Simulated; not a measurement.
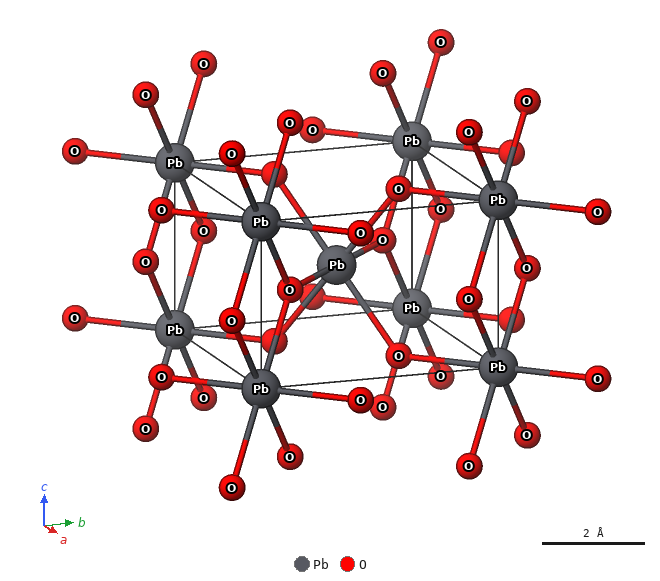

Ball-and-stick drawing of the structure, looking slightly off an axis. The conventional unit cell is outlined; an atom on or near a face, edge or corner is repeated at each equivalent position. A few atoms beyond the faces are included.

The composition is PbO2.

Which textbook structure type do you recognise?

Rutile.

Describe the coordination of Pb.

Each Pb has six O in a distorted octahedral arrangement at about 2.2 Å.

What lies around O?

Each O has three Pb at about 2.2 Å.

Describe the connectivity.

The bonds build a three-dimensional framework.

It derives from a structure as deposited in the Crystallography Open Database. Earlier steps of the study may have refined or changed the cell and positions. It was the input of a calculation with the program.

Time and hardware: a run of the PBEsol single point behind this (6 atoms in its input) needed 16 s of wall time on one thread of Arm Neoverse V1, with a peak memory of 0.45 GiB. The host was shared, and the program was a development build.
